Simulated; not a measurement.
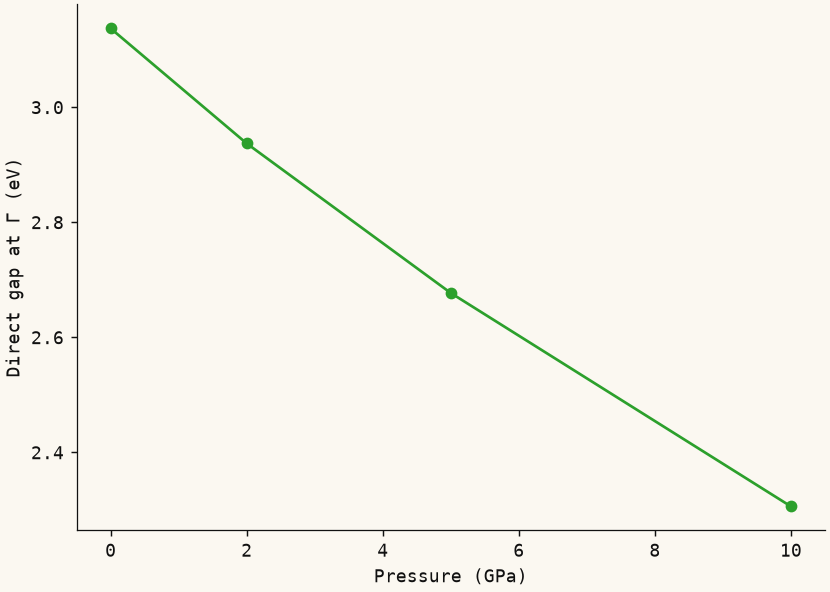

Direct gap at Γ.

System: BaTiO₃, space group R3m (No. 160), 5 atoms in the primitive cell. Cell and atoms are relaxed at each pressure; at 0 GPa, a = 5.727 Å, c = 7.069 Å (hexagonal axes). PBE, built-in PAW, no spin polarisation, no spin-orbit coupling, 7×7×7 k mesh, 420 eV cutoff, Fermi-Dirac smearing of 0.05 eV.

Question: How does this gap move from 0 GPa to 10 GPa?

Answer: Γ falls by 0.83 eV.

Question: What is the pressure coefficient?

Answer: A straight line through the points has a slope of −82 at Γ (meV per GPa). The points bend away from straight lines by up to 0.03 eV, so these are means over the range.

The values:
```csv
pressure,Γ (eV),volume (Å³/atom)
0 GPa,3.14,13.38
2 GPa,2.94,13.12
5 GPa,2.68,12.80
10 GPa,2.31,12.36
```

The smallest gap over all k points computed is 2.69, 2.57, 2.41 and 2.20 eV in turn; it lies up to 0.45 eV under the lowest value plotted. LDA, GGA and most meta-GGA functionals understate gaps. A mesh with an odd division misses points of the zone boundary, where a smaller gap can lie.

Cost: 4 timed runs behind this (PBE cell relaxation; inputs of 5 atoms) needed 31 to 38 s of wall time each, on 2 threads of Arm Neoverse V2. Launch command: `dft run input.yaml --threads 2 --pin off --max-ram 5632MiB --backend cpu --events-out ev --progress --plain --runs-dir out`. The hosts were shared, so the times are rough. The program was a development build.
